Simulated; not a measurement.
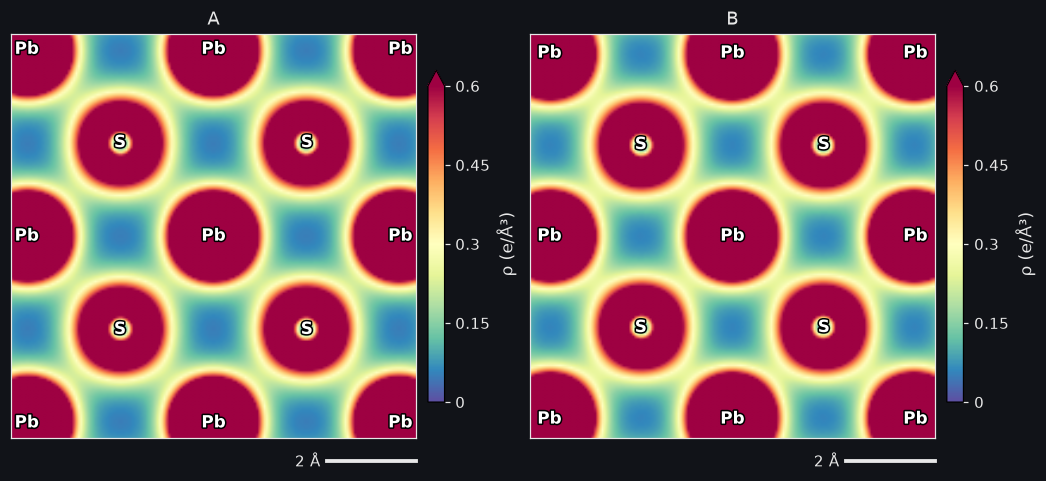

PbS. The valence charge density (pseudo) of two cells that differ in size, on the (011) plane of each (indices in the axes of the calculation cell), at one length scale and on one colour scale; one has 24.5 and the other 26.1 Å³ an atom.

Level of theory: DFT, LDA, PAW with the program's default frozen-core files, scalar-relativistic.

The density is the valence pseudo-density of a PAW calculation; it isn't the true density close to the nuclei.

The larger cell:

```yaml
crystal:
  lattice:
    - [0.00000, 2.96500, 2.96500]
    - [2.96500, 0.00000, 2.96500]
    - [2.96500, 2.96500, 0.00000]
  atoms:
    - { symbol: Pb, position: [0.00000, 0.00000, 0.00000] }
    - { symbol: S, position: [0.50000, 0.50000, 0.50000] }
```

The smaller cell: a = 4.108 Å, b = 4.108 Å, c = 4.108 Å, α = 60.00°, β = 60.00°, γ = 60.00°.

Which is the denser cell? Describe the effect of the change.

Panel B is the smaller cell, by 6 % in volume. From the larger cell to the smaller, the shortest Pb–S contact goes from 2.96 to 2.90 Å, and the density at its midpoint from 0.22 to 0.25 e/Å³; the pressure goes from −2.6 to 1.2 GPa.

Run times: of two timed runs behind this (inputs of 2 atoms), the shorter needed 2.1 s of wall time and the longer 8.4 s, on one thread of Intel Xeon 6975P-C (Granite Rapids). Launch command: `dft run input.yaml --threads 1 --pin off --max-ram 3072MiB --backend cpu --events-out ev --progress --plain --runs-dir out`. The hosts were shared with other jobs. The program was a development build.
